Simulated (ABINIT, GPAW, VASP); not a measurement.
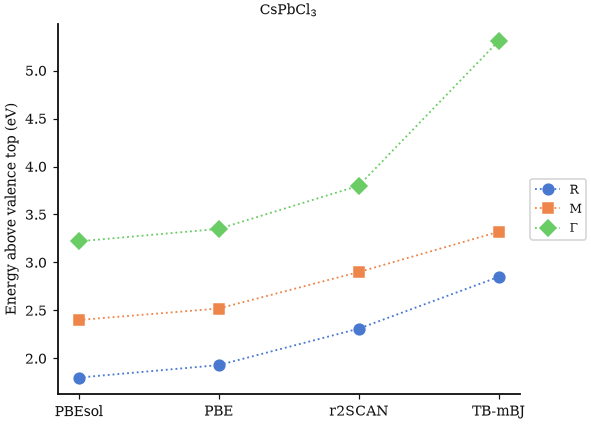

Lowest conduction level at each named k point, counted from the valence-band top at R, by several methods on one cell of cubic perovskite-type CsPbCl3, space group Pm-3m (No. 221), 5 atoms in the cell; cubic a = 5.605 Å. All runs are without spin-orbit coupling and carry no moments.

How do the methods rank at R?

From low to high: PBEsol 1.80, PBE 1.93, r2SCAN 2.31, TB-mBJ 2.85 eV.

Do the methods agree on which of these conduction levels is lowest?

Yes: all put it at R.

| method | program | R (eV) | M (eV) | Γ (eV) |
| --- | --- | --- | --- | --- |
| PBEsol | ABINIT | 1.80 | 2.40 | 3.22 |
| PBE | ABINIT | 1.93 | 2.52 | 3.35 |
| r2SCAN | VASP | 2.31 | 2.90 | 3.80 |
| TB-mBJ | GPAW | 2.85 | 3.32 | 5.31 |

Settings. PBEsol: PseudoDojo NC SR PBEsol v0.4.1 standard, 4×4×4 k mesh, 680 eV cutoff, Fermi-Dirac smearing of 0.05 eV (ABINIT 10.8.3 (patched build)). PBE: PseudoDojo NC SR PBE v0.4.1 standard, 4×4×4 k mesh, 707 eV cutoff, Fermi-Dirac smearing of 0.05 eV (ABINIT 10.8.3 (patched build)). r2SCAN: VASP PAW PBE potentials, release 64 (Pb_d, Cs_sv, Cl), 6×6×6 k mesh, 520 eV cutoff, Gaussian smearing of 0.02 eV (VASP). TB-mBJ: GPAW PAW data sets for LDA (gpaw-data 1.2.1), 6×6×6 k mesh, 600 eV cutoff, Fermi-Dirac smearing of 0.05 eV (GPAW).

These are four of the 13 methods that were run on this cell. The runs come from different programs and meshes, which adds differences of its own. Spin-orbit coupling is left out, which matters for Pb. CsPbCl3 is cubic only at high temperature; at room temperature it is distorted. r2SCAN and TB-mBJ: the PAW data sets were made with another functional. TB-mBJ: this is a model potential built to give gaps, with no total energy.

Wall-clock, with 5 atoms in the input: TB-mBJ single point in GPAW, 4.7 min on one thread. Time covers all that its run computed. The hosts were shared with other jobs, which can slow a run.
